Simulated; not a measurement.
**W: 7 runs along one coordinate**

System: W (2 atoms in the cell).
Method: DFT PBE, scalar-relativistic, plane waves, PAW, no spin polarisation.

The 7 runs differ only in the geometry, by a shift of atoms along one path in a fixed cell. The shift s is measured from run 4: W2 moves along the Cartesian direction (0.58, 0.58, 0.58), and W1 with it in fixed proportion. The structure derives from an entry of the Crystallography Open Database.

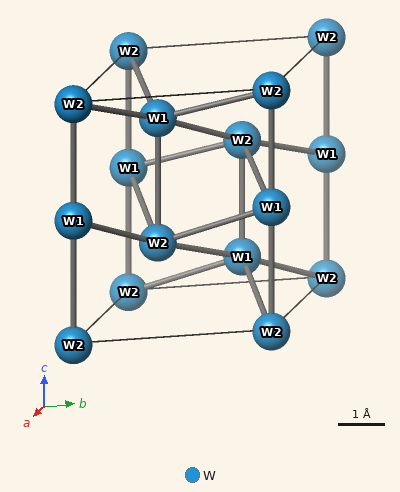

Figure 1. The structure of run 4 (ball-and-stick view of the cell 3 times as large as that of the calculation, set on its symmetry axes, seen slightly off an axis; atoms are numbered from 1 in the order of the input). An atom can appear more than once, as a periodic image.

**Input of run 4**
```yaml
crystal:
  lattice:
    - [0.0, -3.1946, 0.0]
    - [-3.1946, 0.0, 0.0]
    - [0.0, 0.0, -3.1946]
  atoms:
    - { symbol: W, position: [0.4918672879, 0.4918672879, 0.4918672879] }
    - { symbol: W, position: [0.0081327121, 0.0081327121, 0.0081327121] }
basis:
  ecutwfc: 420
kpoints:
  mp_grid: { grid: [16, 16, 16] }
hamiltonian:
  xc: pbe
scf:
  occupations: { method: gaussian, width: 0.15 }
output:
  forces: true
  stress: true
  eigenvalues: true
```

Command:
```bash
dft run input.yaml --threads 2 --pin off --max-ram 5120MiB --backend cpu --events-out ev --progress --plain --runs-dir out
```

Lattice vectors (Å) and fractional positions of run 4:
```
   0.000000   -3.194600    0.000000
  -3.194600    0.000000    0.000000
   0.000000    0.000000   -3.194600
W   0.491867  0.491867  0.491867
W   0.008133  0.008133  0.008133
```

Run 3 differs from it as follows:
```diff
-    - { symbol: W, position: [0.4918672879, 0.4918672879, 0.4918672879] }
-    - { symbol: W, position: [0.0081327121, 0.0081327121, 0.0081327121] }
+    - { symbol: W, position: [0.4864454798, 0.4864454798, 0.4864454798] }
+    - { symbol: W, position: [0.0135545202, 0.0135545202, 0.0135545202] }
```

**Results, with one run withheld**

| run | shift s of W2 (Å) | free energy per atom, from the lowest run given (meV) | pressure (GPa) | force along the path (eV/Å) |
| --- | --- | --- | --- | --- |
| 1 | −0.0600 | 101.63 | 1.14 | 4.074 |
| 2 | −0.0450 | 73.44 | 0.00 | 3.446 |
| 3 | −0.0300 | ? | ? | ? |
| 4 | 0.0000 | 16.51 | −2.29 | 1.650 |
| 5 | 0.0150 | 6.20 | −2.71 | 1.101 |
| 6 | 0.0300 | 0.00 | −2.95 | 0.552 |
| 7 | 0.1050 | 31.00 | −1.71 | −2.219 |

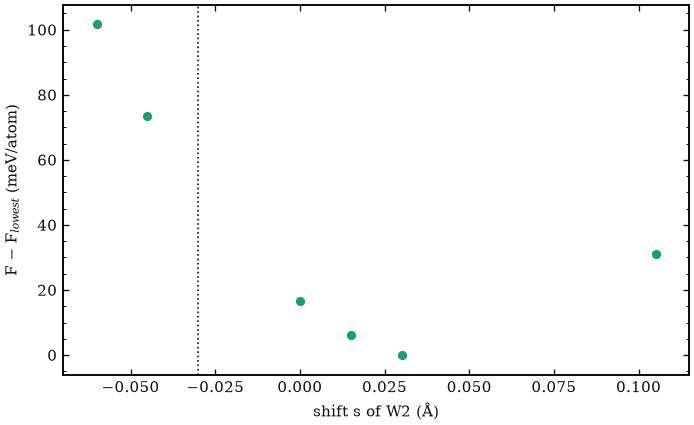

Figure 2. Free energy per atom of the runs given; the dotted line marks run 3.

What should run 3 give?

A cubic polynomial in the coordinate, fitted to the 6 runs given, misses them by at most 0.11 meV per atom. With x = s − 0.0075, it reads F = 10.756 − 686.57 x + 9518.5 x² − 3566.7 x³ (meV per atom). At run 3 it gives 50.08 meV per atom, and the run itself gives 49.91. The slope of the fit gives a force −dF/ds of 2.831 eV/Å along the path (summed over the atoms that move), and the printed forces give 2.828 eV/Å. The fit has its minimum at s = 0.0443 Å.

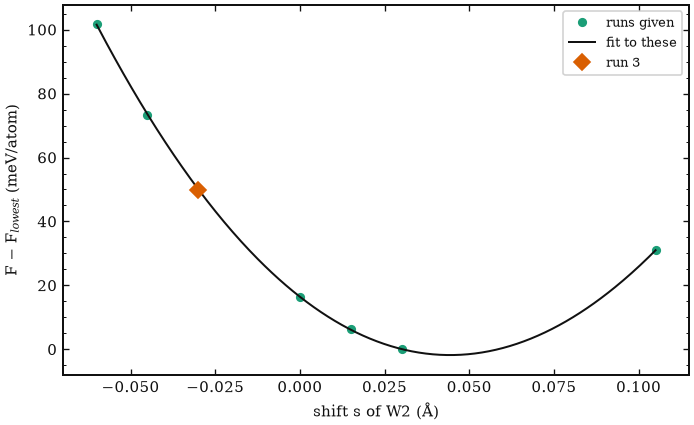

Figure 3. The fit and the withheld run.

**Output, shortened to warnings, some set-up lines, iterations and results (run 3)**
```
Basis set: ecut = 420 eV, 619 PW (Γ), exchange–correlation on 48×48×48 points (8 copies of the dense FFT grid, shifted against one another)
Symmetry: 12 space group operations
k-points: 417 of 4096
Initial density: superposition of atomic densities (neutral atoms: chi_scale 0, normalization atom), corrected by the library's trained network
[...]
SCF iter   1: F=—  HF=-20769.541169 eV  |F-HF|=—  |Δ(HF+E_count)|=         —  Δρ=2.32e-3  dr2=9.26e-4  ethr=1.77e-3  ⟨swp⟩=5.0  Hψ=30710  notcnv=0
SCF iter   2: F=—  HF=-20769.541920 eV  |F-HF|=—  |Δ(HF+E_count)|=   7.51e-4  Δρ=1.38e-3  dr2=3.43e-4  ethr=3.31e-6  ⟨swp⟩=2.7  Hψ=16665  notcnv=0
SCF iter   3: F=—  HF=-20769.541923 eV  |F-HF|=—  |Δ(HF+E_count)|=   2.71e-6  Δρ=2.59e-4  dr2=1.88e-5  ethr=1.23e-6  ⟨swp⟩=2.0  Hψ=12354  notcnv=0
SCF iter   4: F=—  HF=-20769.541917 eV  |F-HF|=—  |Δ(HF+E_count)|=   5.81e-6  Δρ=9.41e-5  dr2=1.01e-6  ethr=6.73e-8  ⟨swp⟩=2.7  Hψ=12212  notcnv=0
SCF iter   5: F=—  HF=-20769.541917 eV  |F-HF|=—  |Δ(HF+E_count)|=   1.23e-7  Δρ=1.96e-5  dr2=1.08e-7  ethr=3.59e-9  ⟨swp⟩=2.0  Hψ=13360  notcnv=0
SCF iter   6: F=-20769.541917 eV  HF=-20769.541917 eV  |F-HF|=2.51e-9  |Δ(HF+E_count)|=   3.63e-8  Δρ=4.13e-6  dr2=3.51e-9  ethr=3.57e-10  ⟨swp⟩=4.3  Hψ=24353  notcnv=0
SCF 1 converged in 6 iterations: F = -20769.541917 eV  dr2 = 3.51e-9
SCF converged after 6 iterations
Free energy (F): -20769.541917 eV
Harris-Foulkes:  -20769.541917 eV  (|F-HF|=2.51e-9)
Internal energy: -20769.530503 eV  (E = F + TS)
E sigma→0 (E₀):  -20769.536210 eV
Entropy (-TS):   -0.011414 eV (-5.707 meV/atom)
Fermi energy:    21.821081 eV
--- Per-component energies (eV) ---
  E_band       = -181.751741
  E_kinetic    = 898.622220
  E_local      = -1244.893194  (includes V_loc(G=0)·N_el)
  E_nonlocal   = 0.818420
  E_hartree    = 445.230934
  E_xc         = -533.431135
  E_vxc        = -476.988210  (∫ρ·V_xc dr)
  E_paw        = -17124.824483  (= ΣΔE_a)
  E_vpaw       = -249.771227  (= ΣTr[D̂ρ^β])
  E_aug_tail   = -0.000124  (compensation charges beyond the density's cutoff)
  E_ewald      = -3211.053141
  E_smearing   = -0.011414  (= −TS)
  E_closure    = 0.000000  (closes the sum)
  Σ components = -20769.541917   (vs F -20769.541917, Δ=0.00e0)
--- Forces (eV/Å), atoms counted from 1 ---
  atom   1  W     -0.81633541    -0.81633541    -0.81633541
  atom   2  W      0.81633541     0.81633541     0.81633541
  max |Σ_I F_I| component: 2.22e-16 eV/Å
--- Stress (GPa, compression-positive) ---
       -0.947417       0.603980       0.603980
        0.603980      -0.947417       0.603980
        0.603980       0.603980      -0.947417
  P = ⅓ Tr σ = -0.9474 GPa (-9.474 kbar)
```

Notes: Spin–orbit coupling is left out, which matters for W.

Run times: 7 timed runs behind this (PBE single point; inputs of 2 atoms) needed 12 s of wall time each, on 2 threads of Intel Xeon at 2.5 GHz (Skylake/Cascade Lake). The hosts were shared with other jobs. The program was a development build.
